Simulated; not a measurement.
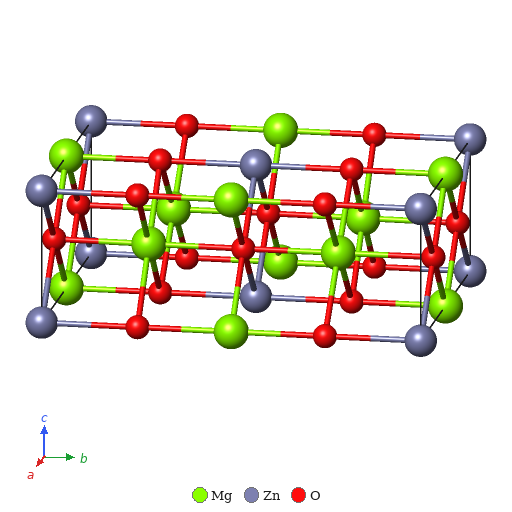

System: Mg₃ZnO₄, space group Cmmm (No. 65). The picture shows the conventional cell.

Starting cell:
```yaml
crystal:
  lattice:
    - [2.98582, -4.22645, 0.00000]
    - [2.98582, 4.22645, 0.00000]
    - [0.00000, 0.00000, 2.99274]
  atoms:
    - { symbol: Mg, position: [0.50000, 0.50000, 0.00000] }
    - { symbol: Mg, position: [0.00000, 0.50000, 0.50000] }
    - { symbol: Mg, position: [0.50000, 0.00000, 0.50000] }
    - { symbol: Zn, position: [0.00000, 0.00000, 0.00000] }
    - { symbol: O, position: [0.25266, 0.74734, 0.00000] }
    - { symbol: O, position: [0.74556, 0.74556, 0.50000] }
    - { symbol: O, position: [0.25444, 0.25444, 0.50000] }
    - { symbol: O, position: [0.74734, 0.25266, 0.00000] }
```

How it was computed, with an electronic-structure code: perturbation theory at the zone centre of a relaxed insulator, optical modes (intensities summed over a level), dielectric tensors and Born charges, a negative frequency is imaginary, spin-unpolarised plane waves. Level: PBEsol.

periodic directions 3; potentials PAW; wave cutoff 420 eV; k mesh 4×4×6.

What does the calculation give for the infrared spectrum of the zone-centre phonons?

The strongest infrared line is at 366.4 cm⁻¹, followed by 358.0 (93 % of it), 381.9 (61 % of it) and 351.6 (38 % of it).

```
frequency (cm⁻¹)  infrared ((debye/Å)²/amu)
           151.5                       1.82
           184.9                       2.44
           196.4                       1.68
           253.0                      0.136
           261.5                          0
           271.9                      0.444
           309.5                          0
           310.2                          0
           338.2                          0
           339.6                          0
           351.6                       13.6
           358.0                       33.6
           366.4                         36
           381.9                       21.9
           418.5                       1.22
           421.7                      0.221
           467.6                       2.13
           502.0                      0.763
           519.7                      0.001
           537.1                          0
           552.9                          0
```

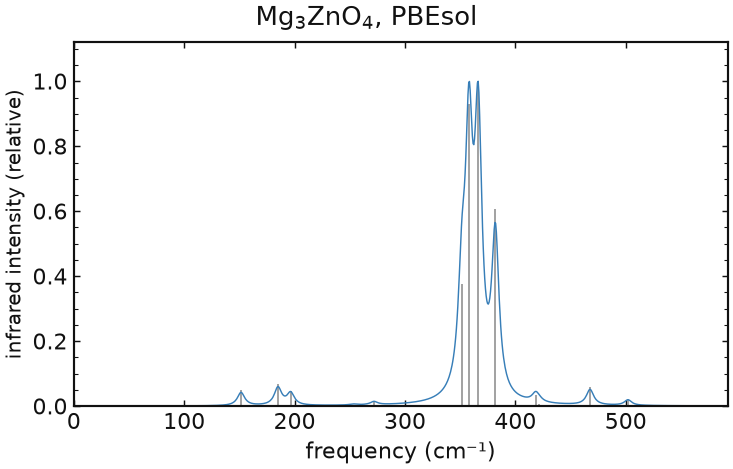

Lines are broadened by Lorentzians of 8 cm⁻¹ full width; the spectrum is scaled to its strongest line. These are zero-field (TO) frequencies; inactive modes don't show.

Limits of the calculation: response not fully shown to be converged on the k mesh.

Cost: the PBEsol phonon run behind this took 3.5 min (wall time) on 4 threads of Intel Xeon at 2.5 GHz (Skylake/Cascade Lake), with a peak memory of 1.1 GiB. Launch command: `dft run input.yaml --threads 4 --pin off --max-ram 6451MiB --backend cpu --events-out ev --progress --plain --runs-dir out`. The host was shared with other jobs. The program was a development build.
